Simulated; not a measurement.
```xyz
2
Lattice="2.6060 0.0000 0.0000 0.0000 2.6060 0.0000 0.0000 0.0000 2.6060" Properties=species:S:1:pos:R:3 pbc="T T T"
Be    0.0000    0.0000    0.0000
Co    1.3030    1.3030    1.3030
```

Space group Pm-3m; the calculation finds a residual pressure of about −9 GPa at this fixed cell; spin-polarised. Net moment 0.4 μB in the 2-atom cell of the calculation; other magnetic orders weren't tried.

The calculation used DFT PBEsol, scalar-relativistic, plane waves, PAW.

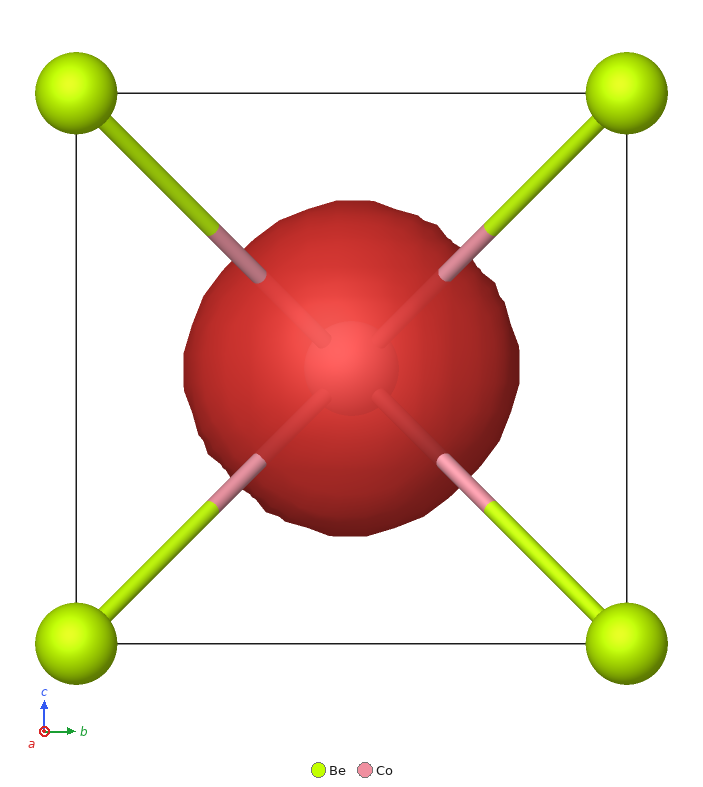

BeCo. Density of the Kohn–Sham states from 0.0 to +1.2 eV about the Fermi level (the empty states just over the Fermi level), scaled to one electron a cell: red surface at 0.08 1/Å³, in the conventional cell seen along the a axis.

In a PAW calculation such maps are meaningful between the atoms, not at the nuclei.

### Which atoms and orbitals make up these states?

Projected on a minimal set of atomic orbitals (Löwdin), they are Co 3d (90 %).
- In space (atomic cells sized by Bader volumes) the density divides as Co over 95 % and Be little.
- It nearly vanishes midway along the shortest Co–Co contact.
- Its net spin polarisation is −28 % (up less down).
- Little of the density lies between the atoms' surroundings.

Time and hardware: of two timed runs behind this (inputs of 2 atoms), the shorter took 4.8 s of wall time and the longer 17 s, on 2 threads of Arm Neoverse N1. Launch command: `dft run input.yaml --threads 2 --pin off --max-ram 4096MiB --backend cpu --events-out ev --progress --plain --runs-dir out`. The hosts were shared with other jobs. The program was a development build.
